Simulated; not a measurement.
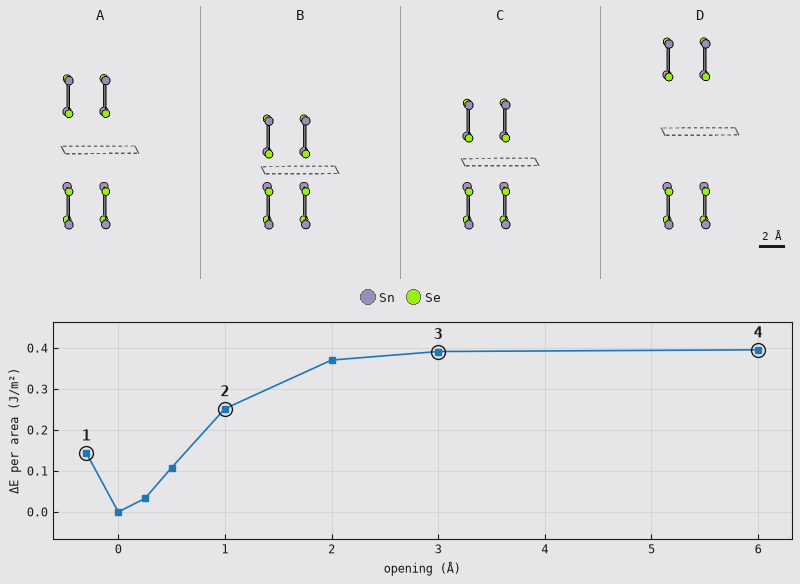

A scan of solid SnSe (Pmmn): the crystal is pulled apart rigidly along the normal of the (0 1 0) plane of the conventional cell, at a cut between a plane of Se/Sn below and one of Se/Sn above, 3.14 Å apart. One cut stands in each cell, which starts 11.9 Å high; nothing is relaxed, and the dashed outline marks the cut. The frames are shuffled; the numbered points of the plot belong to them. A ball-and-stick model of the layers on both sides of the cut, seen from the side, nearly along the cut plane.

All numbers below come from an electronic-structure code, DFT PBEsol, scalar-relativistic, plane waves, PAW. Settings: plane-wave cutoff 420 eV; k-point mesh 13 × 7 × 4; occupations gaussian; smearing width 0.15 eV; no spin polarisation. Energies (free energies at the smearing named) are counted from the relaxed crystal.

### Which frame belongs to which numbered point?

Point 1 is frame B (the opening −0.30 Å, 0.144 J/m²); 2 is frame C (the opening 1.00 Å, 0.252 J/m²); 3 is frame A (the opening 3.00 Å, 0.392 J/m²); 4 is frame D (the opening 6.00 Å, 0.396 J/m²). At the widest opening, 6.00 Å, the energy has risen by 0.396 J/m², where the curve has levelled off: this is the ideal work of separation, the sum of the two unrelaxed surface energies of a slab 11.9 Å thick. The steepest rise lies between 0.25 Å and 0.50 Å, with a mean traction of about 3 GPa. Pressing the cut together by 0.30 Å costs 0.144 J/m².

Run times: 8 of the runs behind this (PBEsol single point; inputs of 8 atoms) took 27 to 75 s of wall time each (median 54 s), on 2 threads of Arm Neoverse V2. Launch command: `dft run input.yaml --threads 2 --pin off --max-ram 5120MiB --backend cpu --events-out ev --progress --plain --runs-dir out`. The hosts were shared, and the program was a development build.
